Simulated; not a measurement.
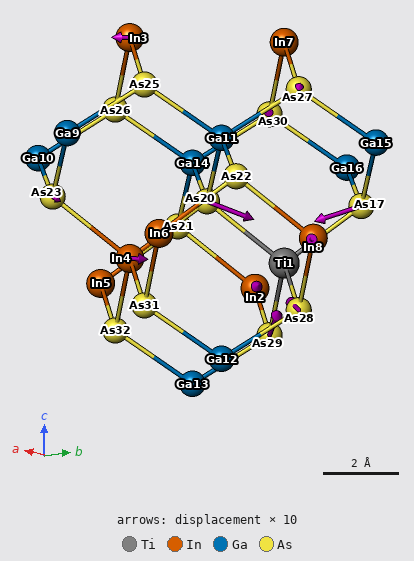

This is a relaxation of a defect cell of composition TiIn7Ga8As16. The starting structure is drawn; purple arrows show the displacements, magnified 10 times.

The picture is a ball-and-stick view of the atoms within 5.8 Å of the atom that moves most (axes of the conventional cell (2 times the calculation's cell)), seen from a free direction. Lengths and directions refer to the drawn axes.

Case: Ti on a In site (d), charge +0, atoms relaxed at the host's cell.

Computed with DFT PBE, scalar-relativistic, plane waves, PAW.

Input file:
```yaml
crystal:
  lattice:
    - [0.0, -8.4181630962, 5.9997409579]
    - [-8.4181630962, 0.0, -5.9997409579]
    - [8.4181630962, 0.0, -5.9997409579]
  atoms:
    - { symbol: Ti, position: [0.5, 0.0, 0.0] }
    - { symbol: In, position: [0.0, 0.25, 0.25] }
    - { symbol: In, position: [0.5, 0.25, 0.75] }
    - { symbol: In, position: [0.5, 0.75, 0.25] }
    - { symbol: In, position: [0.0, 0.0, 0.5] }
    - { symbol: In, position: [0.0, 0.5, 0.0] }
    - { symbol: In, position: [0.5, 0.5, 0.5] }
    - { symbol: In, position: [0.0, 0.75, 0.75] }
    - { symbol: Ga, position: [0.25, 0.25, 1.0] }
    - { symbol: Ga, position: [0.75, 0.5, 0.25] }
    - { symbol: Ga, position: [0.25, 0.5, 0.75] }
    - { symbol: Ga, position: [0.25, 0.0, 0.25] }
    - { symbol: Ga, position: [0.75, 0.25, 0.5] }
    - { symbol: Ga, position: [0.75, 0.75, 1.0] }
    - { symbol: Ga, position: [0.25, 0.75, 0.5] }
    - { symbol: Ga, position: [0.75, 0.0, 0.75] }
    - { symbol: As, position: [0.5, 0.9903642791, 0.7403642791] }
    - { symbol: As, position: [0.0, 0.2403642791, 0.9903642791] }
    - { symbol: As, position: [0.5, 0.2403642791, 0.4903642791] }
    - { symbol: As, position: [0.5, 0.7403642791, 0.9903642791] }
    - { symbol: As, position: [0.0, 0.9903642791, 0.2403642791] }
    - { symbol: As, position: [0.0, 0.4903642791, 0.7403642791] }
    - { symbol: As, position: [0.5, 0.4903642791, 0.2403642791] }
    - { symbol: As, position: [0.0, 0.7403642791, 0.4903642791] }
    - { symbol: As, position: [0.25, 0.2596357209, 0.7596357209] }
    - { symbol: As, position: [0.75, 0.5096357209, 0.0096357209] }
    - { symbol: As, position: [0.25, 0.5096357209, 0.5096357209] }
    - { symbol: As, position: [0.25, 0.0096357209, 0.0096357209] }
    - { symbol: As, position: [0.75, 0.2596357209, 0.2596357209] }
    - { symbol: As, position: [0.75, 0.7596357209, 0.7596357209] }
    - { symbol: As, position: [0.25, 0.7596357209, 0.2596357209] }
    - { symbol: As, position: [0.75, 0.0096357209, 0.5096357209] }
basis:
  ecutwfc: 420
  xc_grid: 2
kpoints:
  mp_grid: { grid: [3, 3, 3], shift: [0.0, 0.0, 0.0] }
hamiltonian:
  xc: pbe
scf:
  occupations: { method: gaussian, width: 0.1 }
output:
  forces: true
  stress: false
  eigenvalues: true
  write_density: true
  write_potential: true
  elf: true
  volumetric_format: npy
relax:
  adjacent_minimum: "off"
  f_tol: 0.025
  max_steps: 45
```

Run as
```bash
dft run input.yaml --threads 4 --pin off --max-ram 10240MiB --backend cpu --events-out ev --progress --plain --runs-dir out
```

Question: Describe the change and its energy.

Answer: The largest moves, 0.14 Å, are those of As17, As20, As28 and As29. As20 goes along [−2 2 −1]. By element the largest moves are As 0.14 Å, In 0.05 Å, Ga 0.01 Å. Ti stays in place. The cell doesn't change. Some distances before and after: Ti1–As17 2.653 → 2.523 Å, In2–As29 2.653 → 2.689 Å, Ga11–As20 2.519 → 2.545 Å, In4–As23 2.653 → 2.668 Å. Bond angles that change, for instance: Ti1–As20–Ga11 109.6° → 112.8°, As20–Ga14–As26 107.6° → 110.3°, In4–As20–Ga11 109.6° → 106.8°. After 3 geometry steps the energy has fallen by 0.284 eV per cell of the calculation. Largest force component: 0.87 eV/Å at the start, 0.019 eV/Å at the end. The run took 3.6 min on 4 threads of AMD EPYC 7B13 (Zen 3), on a shared host, peak memory 4.8 GiB.
